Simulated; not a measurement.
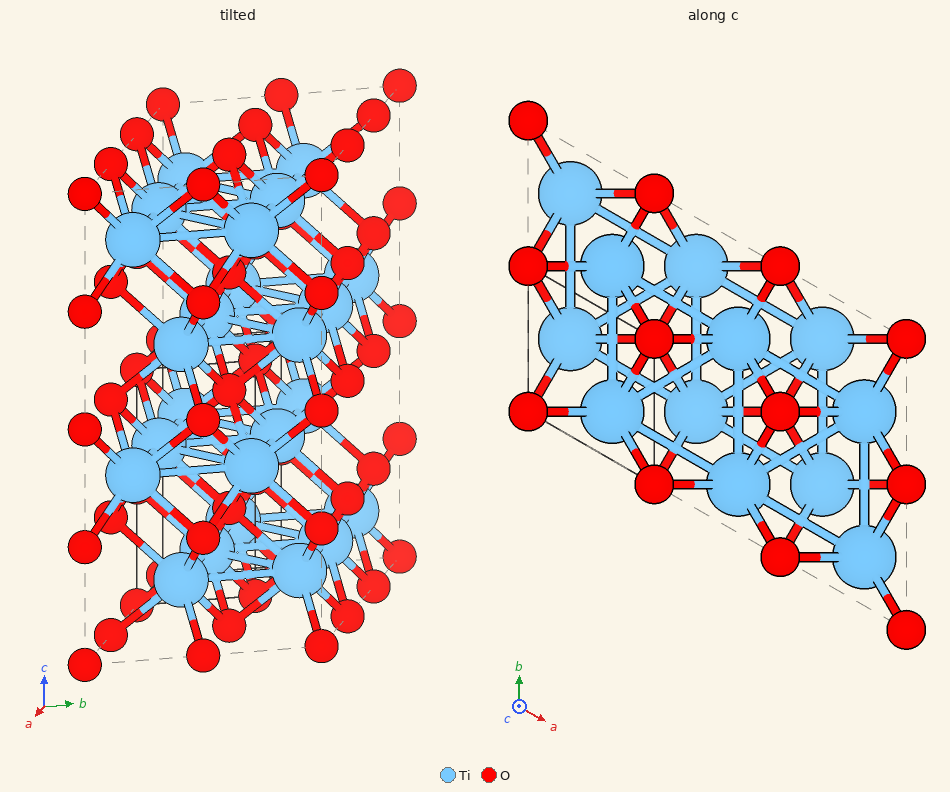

Ball-and-stick drawing of the structure, looking slightly off an axis and along the c axis. Shown are 3×2×2 repeats of the simulation cell, one of them outlined in solid lines.

This input was run:
```yaml
crystal:
  lattice:
    - [2.8516080131, 0.0, 0.0]
    - [-1.4258040066, 2.469564981, 0.0]
    - [0.0, 0.0, 5.567503]
  atoms:
    - { symbol: Ti, position: [0.33333333, 0.66666667, 0.25] }
    - { symbol: Ti, position: [0.66666667, 0.33333333, 0.75] }
    - { symbol: O, position: [0.0, 0.0, 0.0] }
    - { symbol: O, position: [0.0, 0.0, 0.5] }
basis:
  ecutwfc: 500
kpoints:
  mp_grid: { grid: [18, 18, 8] }
hamiltonian:
  xc: r2scan
scf:
  occupations: { method: gaussian, width: 0.1 }
output:
  forces: true
  stress: true
  eigenvalues: true
  populations: true
```
Run as:
```sh
dft run input.yaml --threads 1 --pin off --max-ram 2560MiB --backend cpu --events-out ev --progress --plain --runs-dir out
```

Method used: unnamed code, DFT r2SCAN, scalar-relativistic, plane waves, PAW. It ran with an energy cutoff of 500 eV, 18×18×8 k-points, Gaussian smearing of 0.1 eV, no spin polarisation.

**Metal or not?**

No gap: in this calculation bands cross the Fermi level.

**What pressure does the calculation give for this cell?**

The computed pressure is -5.3 GPa (stretched: it would shrink).

The structure comes from a structure listed in the Materials Project. Earlier steps of the study may have refined or changed the cell and positions. An electronic-structure calculation with the program was run on it.

At this level of theory the cell isn't at rest (stretched, at -5 GPa), so its distances can differ from those at equilibrium, the more so the softer the solid.

The r2SCAN single point behind this (4 atoms in its input) needed 24 s of wall time on one thread of Arm Neoverse V1, with a peak memory of 0.53 GiB. The host was shared, so the time is rough. The program was a development build.
